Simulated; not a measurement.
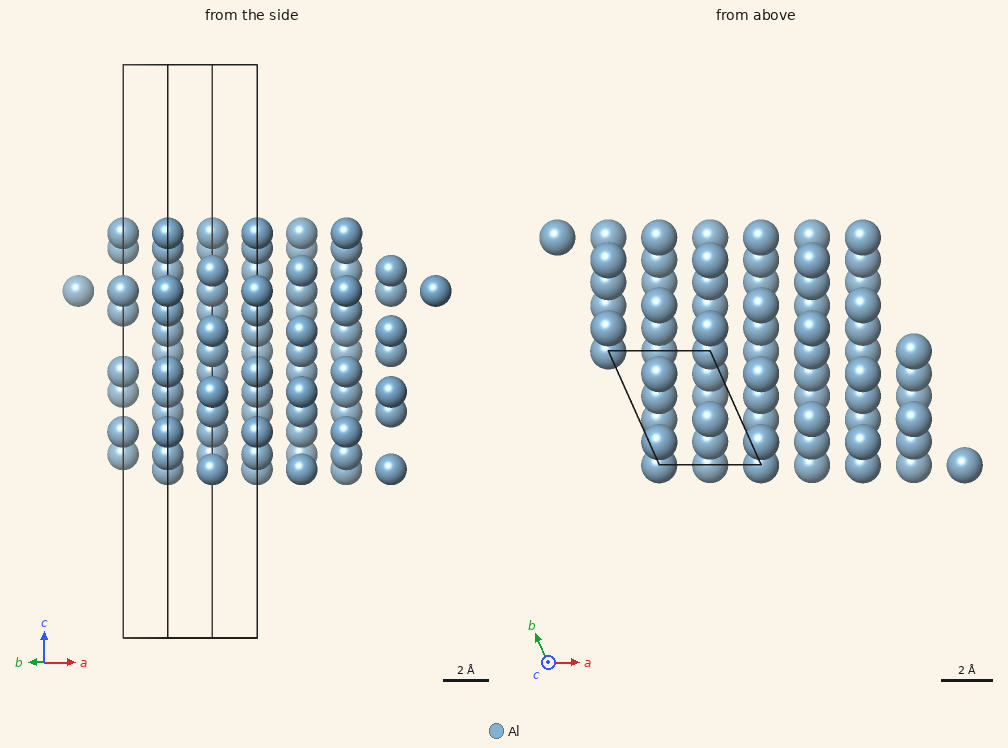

A spheres-only picture of a periodic slab, seen from the side and from above. The surface normal points up in side views; the box is the simulation cell. 3×2 cells are drawn in the plane, with atoms at the edges repeated.

The cell holds 13 Al. The slab was cut from bulk Al (Fm-3m).

What height do the atoms span?

Answer. About 11 Å from the lowest to the highest atom, with about 15 Å of vacuum to the next image.

What layers make up the slab, from top to bottom?

Answer. 13 planes: Al / Al / Al / Al / Al / Al / Al / Al / Al / Al / Al / Al / Al.

Which crystal face is exposed?

Answer. (2 1 0).

Computational set-up: DFT PBEsol, scalar-relativistic, plane waves, PAW, plane waves to 420 eV, Brillouin-zone sampling on a 10×8×1 mesh, Gaussian smearing of 0.1 eV, no spin polarisation.

Give the work function of each face.

Answer. 4.25 eV on both faces.

Starting structure: a structure as deposited in the Crystallography Open Database, from which, or from its relaxed cell, a slab was cut. The atoms were relaxed in a fixed cell with DFT PBEsol, scalar-relativistic, plane waves, PAW.

The PBEsol relaxation behind this (13 atoms in its input) took 2 min (wall time) on one thread of AMD EPYC 9R45 (Zen 5), with a peak memory of 0.92 GiB. Launch command: `dft run input.yaml --threads 1 --pin off --max-ram 2560MiB --backend cpu --events-out ev --progress --plain --runs-dir out`. The host was shared, so the time is rough. The program was a development build.
